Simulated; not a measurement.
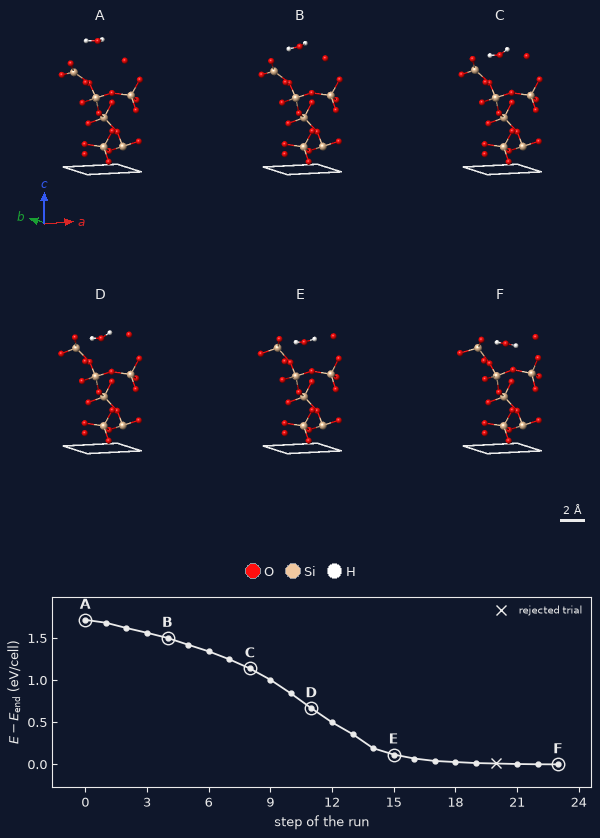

Frames of a constrained relaxation of a slab of composition Si6H2O13 (cut from the P3_221 phase), marked on the history of the run. Style: ball-and-stick. Shown: the cell of the calculation, outlined in the plane, without the vacuum (origin shifted), slightly off an axis.

Case: 1 H2O a cell, flat, over a hollow Si-O-O site. The slab is the (1 0 0) face of SiO2 with H2O on it. 9 atoms are held fixed.

Theory: DFT PBE+D3(BJ), scalar-relativistic, plane waves, PAW.

Input
```yaml
crystal:
  lattice:
    - [4.9152816296, 0.0, 0.0]
    - [0.0, 5.4220874143, 0.0]
    - [0.0, 0.0, 25.926851909]
  atoms:
    - { symbol: O, position: [0.7268435887, 0.779771652, 0.3085604078] }
    - { symbol: O, position: [0.931090104, 0.220228348, 0.3309163331] }
    - { symbol: Si, position: [0.2330595199, 0.3333333333, 0.3401057702] }
    - { symbol: Si, position: [0.7330595199, 0.0, 0.3512311528] }
    - { symbol: O, position: [0.431090104, 0.1131049854, 0.3604205899] }
    - { symbol: O, position: [0.2268435887, 0.5535616813, 0.3827765151] }
    - { symbol: O, position: [0.8420663073, 0.8868950146, 0.4054042375] }
    - { symbol: Si, position: [0.0338809602, 0.6666666667, 0.4277601627] }
    - { symbol: O, position: [0.8420663073, 0.4464383187, 0.4501160878] }
    - { symbol: O, position: [0.2297436826, 0.7728703875, 0.4730611379] }
    - { symbol: O, position: [0.433986764, 0.2133528135, 0.4937531784] }
    - { symbol: Si, position: [0.7357008884, 0.3264992191, 0.5037831734] }
    - { symbol: Si, position: [0.236408118, -0.0036165836, 0.5154428434] }
    - { symbol: O, position: [0.9351925406, 0.1092187522, 0.5236434853] }
    - { symbol: O, position: [0.7115868539, 0.545843048, 0.5471299067] }
    - { symbol: O, position: [0.3462162775, 0.8785310264, 0.5693517639] }
    - { symbol: Si, position: [0.4484226511, 0.6031593992, 0.5837795984] }
    - { symbol: O, position: [0.3070007285, 0.4178739687, 0.6187889346] }
    - { symbol: O, position: [0.6874747027, 0.1463024456, 0.6955433361] }
    - { symbol: H, position: [0.5127045829, 0.2371346122, 0.6955433361] }
    - { symbol: H, position: [0.8282722402, 0.2769436367, 0.6955433361] }
basis:
  ecutwfc: 420
kpoints:
  mp_grid: { grid: [3, 3, 1] }
hamiltonian:
  xc: pbe
  dispersion: d3bj
scf:
  occupations: { method: gaussian, width: 0.05 }
output:
  forces: true
  eigenvalues: true
  write_density: true
  write_potential: true
  elf: true
  volumetric_format: npy
relax:
  adjacent_minimum: "off"
  f_tol: 0.04
  max_steps: 100
  constraints: [{ sites: [0, 1, 2, 3, 4, 5, 6, 7, 8] }]
efield:
  axis: 3
  dipole_correction: true
  ramp_width: 0.04
```

Run as
```bash
dft run input.yaml --threads 2 --pin off --max-ram 5120MiB --backend cpu --events-out ev --progress --plain --runs-dir out
```

Question: What happens along the run?

Answer: The largest move is that of H21, 2.89 Å at 44° to the normal (−c side). Largest moves by element: H 2.89 Å, O 2.28 Å, Si 0.58 Å. The cell stays as it was. Near-neighbour distances that change, for instance: Si17–O19 4.295 → 1.849 Å, O16–Si17 1.619 → 1.670 Å, Si17–O18 1.522 → 1.555 Å, O19–H20 0.990 → 1.022 Å. New near contacts form: Si17–O19 (4.30 → 1.85 Å). Among the angles between lasting bonds that change: Si12–O11–Si13 139.7° → 156.6°, O15–Si17–O18 125.6° → 112.3°, Si8–O10–Si13 139.5° → 145.8°. Over 22 accepted moves (23 points after the start) the energy falls by 1.717 eV per cell of the calculation. The largest force component left free by the constraints goes from 0.82 to 0.032 eV/Å. The line search rejected the trial step at point 20 of the run, counted from 0. The run may lie on a higher electronic state than the lowest, so the end point isn't shown to be the ground-state structure. Cost: 7.9 min on 2 threads of Arm Neoverse V2, on a shared host, peak memory 1.1 GiB. From step 0 to 4: H20 moves most (0.73 Å), energy −0.215 eV per cell of the calculation. From step 4 to 8: O and H atoms move most (0.76 Å), energy −0.362 eV per cell of the calculation. From step 8 to 11: H21 moves most (0.58 Å), energy −0.474 eV per cell of the calculation. From step 11 to 15: H21 moves most (0.76 Å), energy −0.550 eV per cell of the calculation. From step 15 to 23: H21 moves most (0.58 Å), energy −0.117 eV per cell of the calculation.

```json
{"step": "0", "E − E(0), meV/atom": "0.00", "largest force component, eV/Å": "0.8184", "note": ""}
{"step": "1", "E − E(0), meV/atom": "-1.61", "largest force component, eV/Å": "1.0750", "note": ""}
{"step": "2", "E − E(0), meV/atom": "-4.61", "largest force component, eV/Å": "0.7629", "note": ""}
{"step": "3", "E − E(0), meV/atom": "-7.30", "largest force component, eV/Å": "0.8150", "note": ""}
{"step": "4", "E − E(0), meV/atom": "-10.23", "largest force component, eV/Å": "0.8350", "note": ""}
{"step": "5", "E − E(0), meV/atom": "-14.07", "largest force component, eV/Å": "0.2326", "note": ""}
{"step": "6", "E − E(0), meV/atom": "-17.82", "largest force component, eV/Å": "0.3073", "note": ""}
{"step": "7", "E − E(0), meV/atom": "-22.29", "largest force component, eV/Å": "0.3347", "note": ""}
{"step": "8", "E − E(0), meV/atom": "-27.49", "largest force component, eV/Å": "0.5097", "note": ""}
{"step": "9", "E − E(0), meV/atom": "-33.86", "largest force component, eV/Å": "0.7119", "note": ""}
{"step": "10", "E − E(0), meV/atom": "-41.63", "largest force component, eV/Å": "0.8964", "note": ""}
{"step": "11", "E − E(0), meV/atom": "-50.06", "largest force component, eV/Å": "0.9780", "note": ""}
{"step": "12", "E − E(0), meV/atom": "-57.99", "largest force component, eV/Å": "0.9356", "note": ""}
{"step": "13", "E − E(0), meV/atom": "-64.65", "largest force component, eV/Å": "0.8265", "note": ""}
{"step": "14", "E − E(0), meV/atom": "-72.65", "largest force component, eV/Å": "0.4842", "note": ""}
{"step": "15", "E − E(0), meV/atom": "-76.22", "largest force component, eV/Å": "0.3195", "note": ""}
{"step": "16", "E − E(0), meV/atom": "-78.49", "largest force component, eV/Å": "0.4327", "note": ""}
{"step": "17", "E − E(0), meV/atom": "-79.86", "largest force component, eV/Å": "0.7166", "note": ""}
{"step": "18", "E − E(0), meV/atom": "-80.47", "largest force component, eV/Å": "0.8580", "note": ""}
{"step": "19", "E − E(0), meV/atom": "-81.05", "largest force component, eV/Å": "0.3134", "note": ""}
{"step": "20", "E − E(0), meV/atom": "-80.90", "largest force component, eV/Å": "0.2257", "note": "rejected"}
{"step": "21", "E − E(0), meV/atom": "-81.59", "largest force component, eV/Å": "0.0493", "note": ""}
{"step": "22", "E − E(0), meV/atom": "-81.74", "largest force component, eV/Å": "0.0780", "note": ""}
{"step": "23", "E − E(0), meV/atom": "-81.78", "largest force component, eV/Å": "0.0322", "note": ""}
```

Limits of the set-up: the periodic images lie only 4.9 Å apart, so the values are limited by the cell's size.
